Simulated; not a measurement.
# WN2: a line through an energy map

One line of a two-coordinate grid on WN2 (R-3m, No. 166; 3 atoms in the cell): volume per atom is varied, at c/a of the conventional cell = 5.025.

Computed with an electronic-structure code (DFT PBE+D3(BJ), scalar-relativistic, plane waves, PAW, unless a step's input says otherwise).

2 further runs of the same task are left out: 1 that didn't finish, 1 set aside as unsound or not needed.

## (1) The starting structure

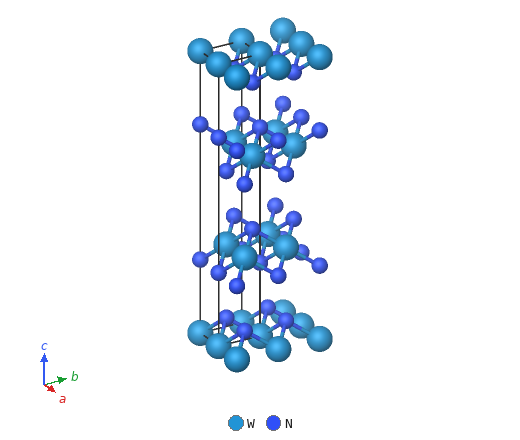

The starting structure, seen slightly off an axis (tungsten blue, nitrogen blue). 2×2×1 cells are drawn. Atoms on the faces are drawn again on the opposite ones. The cell drawn here is the conventional one.

Coordinates:

```cif
data_structure
_symmetry_space_group_name_H-M 'P 1'
_symmetry_Int_Tables_number 1
_cell_length_a 5.0486
_cell_length_b 5.0486
_cell_length_c 5.0486
_cell_angle_alpha 34.640
_cell_angle_beta 34.640
_cell_angle_gamma 34.640
_cell_volume 37.10
loop_
_atom_site_label
_atom_site_type_symbol
_atom_site_fract_x
_atom_site_fract_y
_atom_site_fract_z
_atom_site_occupancy
W1 W 0.00000 0.00000 0.00000 1
N1 N 0.26018 0.26018 0.26018 1
N2 N 0.73982 0.73982 0.73982 1
```

This cell was relaxed beforehand with the same method: volume 12.37 Å³/atom, gap on the mesh 0.12 eV.

## (2) Plan of the line

The energy is mapped over volume and the cell's shape.

First coordinate, volume per atom: 5 values from 11.38 to 13.36 Å³. Second coordinate, c/a of the conventional cell: 5 values from 4.194 to 5.338.

Nothing else is relaxed (fractional coordinates fixed). Energies count from the relaxed crystal. Points are written as (first, second).

## (3) Grid point (11.38 Å³, 5.025)

input.yaml

```yaml
crystal:
  lattice:
    - [1.4327565248, 0.8272023653, 4.8001164265]
    - [-1.4327565248, 0.8272023653, 4.8001164265]
    - [0.0, -1.6544047306, 4.8001164265]
  atoms:
    - { symbol: W, position: [0.0, 0.0, 0.0] }
    - { symbol: "N", position: [0.260182733, 0.260182733, 0.260182733] }
    - { symbol: "N", position: [0.739817267, 0.739817267, 0.739817267] }
basis:
  ecutwfc: 520.0
kpoints:
  mp_grid: { grid: [15, 15, 15] }
hamiltonian:
  xc: pbe
  pseudopotentials: { kind: paw, paw: { folder: soft_1 } }
  dispersion: d3bj
scf:
  occupations: { method: gaussian, width: 0.03 }
output:
  forces: true
  stress: true
  eigenvalues: true
```

The run is started by

```sh
$ dft run input.yaml --threads 1 --pin off --max-ram 2048MiB --backend cpu --events-out ev --progress --plain --runs-dir out
```

What it wrote, cut to the lines that bear on the results:

```text
Warning: RAYON_NUM_THREADS=1 ignored (pool sized by the plan → 1); use --threads N
[...]
Pseudopotentials: kind: paw
Pseudopotential: W, paw, valence charge 14, recommended cutoff 420 eV (normal), <dir>
Pseudopotential: N, paw, valence charge 5, recommended cutoff 420 eV (normal), <dir>
Functional definition: PBE
[...]
Crystal: 3 atoms, lattice volume = 34.134 Å³
Basis set: ecut = 520 eV, 929 PW (Γ), FFT grids on a1−a3, a2−a3, a3, exchange–correlation on 48×48×80 points (8 copies of the dense FFT grid, shifted against one another)
Bands: 16, of which v1, the nominal top of the filled ones, is band 12 counted from 1 (11 counted from 0)
Symmetry: 12 space group operations
Space group: R-3m (ITA 166), of the structure as read, at distance tolerance 3.2e-5 Å
k-points: 344 of 3375
[...]
SCF iter   1: F=—  HF=-11156.244713 eV  |F-HF|=—  |Δ(HF+E_count)|=         —  Δρ=1.63e-1  dr2=9.82e0  ethr=3.10e-3  ⟨swp⟩=6.0  Hψ=31432  notcnv=0
[...]
SCF iter   8: F=-11153.853186 eV  HF=-11153.853186 eV  |F-HF|=1.05e-8  |Δ(HF+E_count)|=   2.84e-8  Δρ=4.46e-6  dr2=1.26e-8  ethr=4.17e-10  ⟨swp⟩=6.3  Hψ=26778  notcnv=0
[...]
SCF converged after 8 iterations
Free energy (F): -11153.853186 eV
[...]
E sigma→0 (E₀):  -11153.853186 eV
Fermi energy:    12.741383 eV
[...]
--- Forces (eV/Å), atoms counted from 1 ---
  atom   1  W      0.00000000     0.00000000     0.00000000
  atom   2  N      0.00000000     0.00000000    -1.59291546
  atom   3  N      0.00000000    -0.00000000     1.59291546
[...]
--- Stress (GPa, compression-positive) ---
       43.605086       0.000000       0.000000
        0.000000      43.605086      -0.000000
        0.000000      -0.000000      15.481436
  P = ⅓ Tr σ = 34.2305 GPa (342.305 kbar)
--- Band table (eV; the first three rows and the last of 344) ---
  k-point 0: bands = ["-62.3366", "-26.6389", "-26.2806", "-26.2806", "-4.5307", "-0.3680", "5.4753", "6.3031", "6.3031", "11.9403", "12.3908", "12.3908", "12.9406", "12.9406", "16.1098", "21.0699"]
[...]
```

Wall time 28 s (1 thread of Arm Neoverse N1, shared host); peak memory 0.47 GiB.

That is 136 meV/atom from the zero.

## (4) A further run, with the input changed

Changes to input.yaml since step 3:

```diff
@@ -19,5 +19,9 @@
   occupations: { method: gaussian, width: 0.03 }
+  max_iter: 60
 output:
   forces: true
+  eigenvalues: true
   stress: true
-  eigenvalues: true
+magnetization:
+  spin_polarized: true
+  initial_magnetization: 40
```

The run is started by

```sh
$ dft run input.yaml --threads 1 --pin off --max-ram 2048MiB --backend cpu --events-out ev --progress --plain --runs-dir out
```

What it wrote, cut to the lines that bear on the results:

```text
Warning: where an SCF of this run starts from atoms to list the orders of its open shells, W (site 0, from 0) starts with 4.00 μB on its 5d shell, in the place of the 13.33 μB that the deck gives it: its open shells can hold no more by Hund's first rule. To start from spheres of the given [...]
Warning: RAYON_NUM_THREADS=1 ignored (pool sized by the plan → 1); use --threads N
[...]
[... 4 set-up lines as earlier in the session ...]
[...]
Crystal: 3 atoms, lattice volume = 34.134 Å³
Basis set: ecut = 520 eV, 929 PW (Γ), FFT grids on a1−a3, a2−a3, a3, exchange–correlation on 48×48×80 points (8 copies of the dense FFT grid, shifted against one another)
Bands: 39, of which v1, the nominal top of the filled ones, is band 12 counted from 1 (11 counted from 0)
[... 2 set-up lines as earlier in the session ...]
Magnetic group: BNS 166.97 (UNI 1327), of the structure as read, at distance tolerance 3.2e-5 Å
k-points: 344 of 3375
[...]
WARN: the starting moments were not kept: the SCF closed with an absolute magnetisation of 6.7e-7 μB, where they sum to 40 μB in size (3 sites). That is at most 0.1 of that sum. Measured as dr2_m measures the in/out step, that magnetisation stands 1.0e-13 eV from none, at or under the [...]
SCF converged after 11 iterations
Magnetization: 0.0000 μB (12.0000 up, 12.0000 down)
Absolute magnetization: 0.0000 μB (∫|ρ↑−ρ↓|, with the PAW one-centre terms)
Spin contamination: 0.0000 ħ² per cell (⟨S²⟩ above its minimum at these occupations)
Per-site moments (μB) at R_I (Å): [(6.057100583923594e-8, 0.8090358979461075), (-6.161209373368651e-8, 0.8090358979461076), (-6.161209370428505e-8, 0.8090358979461075)]
Free energy (F): -11153.853186 eV
[...]
E sigma→0 (E₀):  -11153.853186 eV
Fermi energy:    12.741343 eV
[...]
--- Forces (eV/Å), atoms counted from 1 ---
  atom   1  W     -0.00000000     0.00000000     0.00000000
  atom   2  N      0.00000000     0.00000000    -1.59288853
  atom   3  N      0.00000000    -0.00000000     1.59288853
[...]
--- Stress (GPa, compression-positive) ---
       43.604389       0.000000       0.000000
        0.000000      43.604389      -0.000000
        0.000000      -0.000000      15.481741
  P = ⅓ Tr σ = 34.2302 GPa (342.302 kbar)
--- Band table (eV; the first three rows and the last of 688) ---
[...]
```

Run time: 2.1 min. Hardware: 1 thread of Arm Neoverse N1, shared host; peak memory 0.97 GiB.

## (5) Checking the result

The run converged and reported no error, with warnings (given moment on shells, seeded moment not kept). Its log warns: «where an SCF of this run starts from atoms to list the orders of its open shells, W (site 0, from 0) starts with 4.00 μB on its 5d shell ...»

The suspect setting: magnetization.spin_polarized is true; magnetization.initial_magnetization is 40. What could go wrong: unrealistic starting moment. The run ends with a total moment of 0.00 μB. Here it did no harm, as the sound run's energy shows (within 1 meV an atom).

The way back: delete magnetization.spin_polarized and magnetization.initial_magnetization (the default then holds).

| run | ending | energy change | pressure (GPa) | gap (eV) | force (eV/Å) | cycles | time |
| --- | --- | --- | --- | --- | --- | --- | --- |
| step 3 | converged | 0 | 34.2 | 0.40 | 1.59 | 8 | 28 s |
| altered | converged | 0.0 meV/atom | 34.2 | 0.40 | 1.59 | 11 | 2.1 min |

With the changed spin polarisation the energy stays within 0.5 meV/atom: no moment survives, so both runs end on the same non-magnetic state.

## (6) The run at (11.87 Å³, 5.025)

Changes to input.yaml since step 3:

```diff
@@ -2,5 +2,5 @@
   lattice:
-    - [1.4327565248, 0.8272023653, 4.8001164265]
-    - [-1.4327565248, 0.8272023653, 4.8001164265]
-    - [0.0, -1.6544047306, 4.8001164265]
+    - [1.4531988575, 0.8390047516, 4.8686036924]
+    - [-1.4531988575, 0.8390047516, 4.8686036924]
+    - [0.0, -1.6780095032, 4.8686036924]
   atoms:
```

The run is started by

```sh
$ dft run input.yaml --threads 1 --pin off --max-ram 2048MiB --backend cpu --events-out ev --progress --plain --runs-dir out
```

What it wrote, cut to the lines that bear on the results:

```text
Warning: RAYON_NUM_THREADS=1 ignored (pool sized by the plan → 1); use --threads N
[...]
[... 4 set-up lines as earlier in the session ...]
[...]
Crystal: 3 atoms, lattice volume = 35.616 Å³
Basis set: ecut = 520 eV, 973 PW (Γ), FFT grids on a1−a3, a2−a3, a3, exchange–correlation on 48×48×80 points (8 copies of the dense FFT grid, shifted against one another)
Bands: 16, of which v1, the nominal top of the filled ones, is band 12 counted from 1 (11 counted from 0)
[... 1 set-up line as earlier in the session ...]
Space group: R-3m (ITA 166), of the structure as read, at distance tolerance 3.3e-5 Å
k-points: 344 of 3375
[...]
SCF iter   1: F=—  HF=-11156.425154 eV  |F-HF|=—  |Δ(HF+E_count)|=         —  Δρ=1.58e-1  dr2=1.00e1  ethr=3.10e-3  ⟨swp⟩=6.0  Hψ=31286  notcnv=0
[...]
SCF iter   9: F=-11154.093799 eV  HF=-11154.093799 eV  |F-HF|=1.79e-9  |Δ(HF+E_count)|=   3.57e-8  Δρ=2.11e-6  dr2=2.13e-9  ethr=4.17e-10  ⟨swp⟩=6.0  Hψ=24527  notcnv=0
[...]
SCF converged after 9 iterations
Free energy (F): -11154.093799 eV
[...]
E sigma→0 (E₀):  -11154.093799 eV
Fermi energy:    11.988112 eV
[...]
--- Forces (eV/Å), atoms counted from 1 ---
  atom   1  W      0.00000000     0.00000000    -0.00000000
  atom   2  N      0.00000000     0.00000000    -0.60183016
  atom   3  N      0.00000000     0.00000000     0.60183016
[...]
--- Stress (GPa, compression-positive) ---
       24.999646       0.000000       0.000000
        0.000000      24.999646       0.000000
        0.000000       0.000000       5.059694
  P = ⅓ Tr σ = 18.3530 GPa (183.530 kbar)
--- Band table (eV; the first three rows and the last of 344) ---
  k-point 0: bands = ["-63.1669", "-27.4132", "-27.1117", "-27.1117", "-4.9672", "-1.0737", "5.0429", "5.8279", "5.8279", "11.2902", "11.6622", "11.6622", "12.1577", "12.1577", "15.1788", "19.9115"]
[...]
```

It took 31 s on 1 thread of Arm Neoverse N1, shared host; peak memory 0.47 GiB.

That is 56 meV/atom from the zero.

## (7) Grid point (12.37 Å³, 5.025)

Changes to input.yaml since step 6:

```diff
@@ -2,5 +2,5 @@
   lattice:
-    - [1.4531988575, 0.8390047516, 4.8686036924]
-    - [-1.4531988575, 0.8390047516, 4.8686036924]
-    - [0.0, -1.6780095032, 4.8686036924]
+    - [1.4731230481, 0.8505079883, 4.9353550439]
+    - [-1.4731230481, 0.8505079883, 4.9353550439]
+    - [0.0, -1.7010159767, 4.9353550439]
   atoms:
```

The run is started by

```sh
$ dft run input.yaml --threads 1 --pin off --max-ram 2048MiB --backend cpu --events-out ev --progress --plain --runs-dir out
```

What it wrote, cut to the lines that bear on the results:

```text
Warning: RAYON_NUM_THREADS=1 ignored (pool sized by the plan → 1); use --threads N
[...]
[... 4 set-up lines as earlier in the session ...]
[...]
Crystal: 3 atoms, lattice volume = 37.101 Å³
Basis set: ecut = 520 eV, 1021 PW (Γ), FFT grids on a1−a3, a2−a3, a3, exchange–correlation on 48×48×80 points (8 copies of the dense FFT grid, shifted against one another)
Bands: 16, of which v1, the nominal top of the filled ones, is band 12 counted from 1 (11 counted from 0)
[... 2 set-up lines as earlier in the session ...]
k-points: 344 of 3375
[...]
SCF iter   1: F=—  HF=-11156.486137 eV  |F-HF|=—  |Δ(HF+E_count)|=         —  Δρ=1.54e-1  dr2=1.03e1  ethr=3.10e-3  ⟨swp⟩=6.0  Hψ=31156  notcnv=0
[...]
SCF iter   9: F=-11154.202111 eV  HF=-11154.202111 eV  |F-HF|=4.61e-9  |Δ(HF+E_count)|=   3.95e-8  Δρ=2.95e-6  dr2=5.31e-9  ethr=4.17e-10  ⟨swp⟩=5.9  Hψ=23533  notcnv=0
[...]
SCF converged after 9 iterations
Free energy (F): -11154.202111 eV
[...]
E sigma→0 (E₀):  -11154.202111 eV
Fermi energy:    11.288950 eV
[...]
--- Forces (eV/Å), atoms counted from 1 ---
  atom   1  W      0.00000000    -0.00000000     0.00000000
  atom   2  N      0.00000000    -0.00000000     0.24384155
  atom   3  N      0.00000000     0.00000000    -0.24384155
[...]
--- Stress (GPa, compression-positive) ---
        9.876443       0.000000       0.000000
        0.000000       9.876443       0.000000
        0.000000       0.000000      -3.343755
  P = ⅓ Tr σ = 5.4697 GPa (54.697 kbar)
--- Band table (eV; the first three rows and the last of 344) ---
  k-point 0: bands = ["-63.9398", "-28.1385", "-27.8826", "-27.8826", "-5.3638", "-1.7173", "4.6389", "5.3872", "5.3872", "10.6844", "10.9869", "10.9869", "11.4311", "11.4311", "14.3106", "18.8372"]
[...]
```

Run time: 32 s. Hardware: 1 thread of Arm Neoverse N1, shared host; peak memory 0.48 GiB.

On the map this point reads 20 meV/atom.

(Continued in part 2 of 2.)
